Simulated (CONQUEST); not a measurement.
## A series of single points on TiRh

System: TiRh (Pm-3m, 2 atoms in the cell).
Method: Kohn-Sham DFT of a periodic cell, PBEsol, PseudoDojo NC PBEsol, no spin polarisation (CONQUEST 1.3).

The 7 runs differ only in the geometry, by an even scaling of the cell at fixed fractional positions. The structure derives from a Materials Project entry.

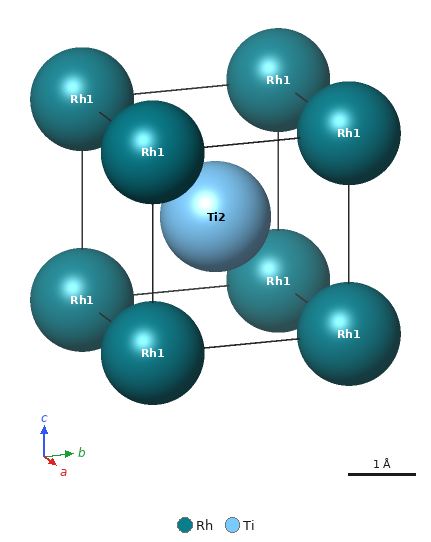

Figure 1. The structure of run 4 (spheres-only view of the cell of the calculation, seen slightly off an axis; atoms are numbered from 1 in the order of the input).

### Input of run 4
```
IO.Title TiRh
IO.Coordinates coords.dat
IO.FractionalAtomicCoords T
IO.Iprint 2
IO.Iprint_init 1
General.NumberOfSpecies 2
General.PseudopotentialType hamann
AtomMove.TypeOfRun static
AtomMove.FullStress T
Grid.PointsAlongX 36
Grid.PointsAlongY 36
Grid.PointsAlongZ 36
DM.SolutionMethod diagon
Diag.MPMesh T
Diag.GammaCentred T
Diag.MPMeshX 9
Diag.MPMeshY 9
Diag.MPMeshZ 9
Diag.kT 0.00183747
minE.SCTolerance 1e-6
SC.MaxIters 100
IO.AtomChargeOutput T
%block ChemicalSpeciesLabel
1 102.910 Rh
2 47.880 Ti
%endblock
```

Command:
```bash
OMP_NUM_THREADS=1 Conquest
```

Lattice vectors (Å) and fractional positions of run 4:
```
   3.115202    0.000000    0.000000
   0.000000    3.115202    0.000000
   0.000000    0.000000    3.115202
Rh  0.000000  0.000000  0.000000
Ti  0.500000  0.500000  0.500000
```

Run 6 has the same physical settings and fractional positions; its lattice vectors (Å) are:
```
   3.156196    0.000000    0.000000
   0.000000    3.156196    0.000000
   0.000000    0.000000    3.156196
```

### Results, with one run withheld

| run | volume per atom (Å³) | free energy per atom, from the lowest run given (meV) | pressure (GPa) |
| --- | --- | --- | --- |
| 1 | 14.209 | 7.48 | 6.11 |
| 2 | 14.511 | 0.00 | 1.51 |
| 3 | 14.813 | 1.70 | −2.72 |
| 4 | 15.116 | 10.08 | −6.42 |
| 5 | 15.418 | 25.97 | −10.01 |
| 6 | 15.720 | ? | ? |
| 7 | 16.023 | 74.05 | −15.69 |

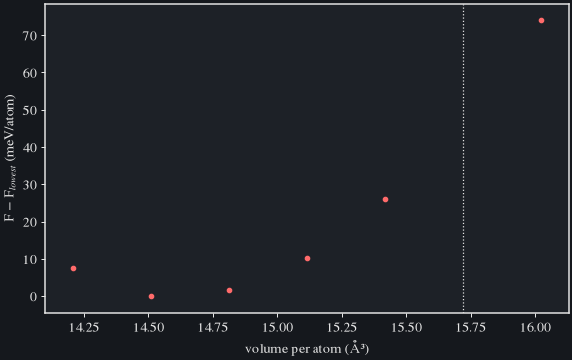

Figure 2. Free energy per atom of the runs given; the dotted line marks run 6.

Fit the runs given and predict run 6.

A cubic polynomial in V^(−2/3) (the Birch–Murnaghan form), fitted to the 6 runs given, misses them by at most 0.27 meV per atom. With x = V^(−2/3) − 0.16445 Å⁻², it reads F = 5.9188 − 4356.3 x + 7.524e+05 x² + 2.4515e+06 x³ (meV per atom). At run 6 it gives 47.32 meV per atom, and the run itself gives 47.26. The slope of the fit gives a pressure −dF/dV of −12.81 GPa there, and the run prints −12.72 GPa. The two needn't agree exactly: the fit is approximate, and the printed stress carries an error of its own. The fit has its minimum at 14.613 Å³ per atom, where V d²F/dV² gives 211 GPa: the bulk modulus at this level, since symmetry fixes the shape and the positions.

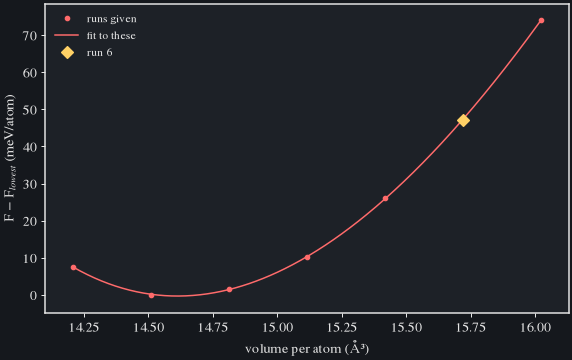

Figure 3. The fit and the withheld run.

### Some lines of the output (run 6)
```
[...]
          DFT Total Energy                 :      -176.541445891844887 Ha
          Free Energy (E-TS)               :      -176.552169057445838 Ha
          DFT Total Energy                 :      -176.545971265274630 Ha
          Free Energy (E-TS)               :      -176.551703813287077 Ha
          DFT Total Energy                 :      -176.550421324940203 Ha
          Free Energy (E-TS)               :      -176.551681592066899 Ha
          DFT Total Energy                 :      -176.550601660108498 Ha
          Free Energy (E-TS)               :      -176.551681607185344 Ha
          DFT Total Energy                 :      -176.550602814029219 Ha
          Free Energy (E-TS)               :      -176.551681655278429 Ha
          DFT Total Energy                 :      -176.550602615596972 Ha
      | Free Energy as E-TS      =      -176.551681655278429 Ha
      |* DFT total energy        =      -176.550602615596972 Ha
    force: Average pressure:    -12.71523375 GPa
```

Notes: With a small basis of atomic orbitals these values can differ much from converged plane-wave results.

Run times: 7 timed runs behind this (PBEsol equation of state) took 98 s to 1.8 min of wall time each (median 1.7 min), on one thread of Intel Xeon 6975P-C (Granite Rapids). The hosts were shared, so the times are rough.
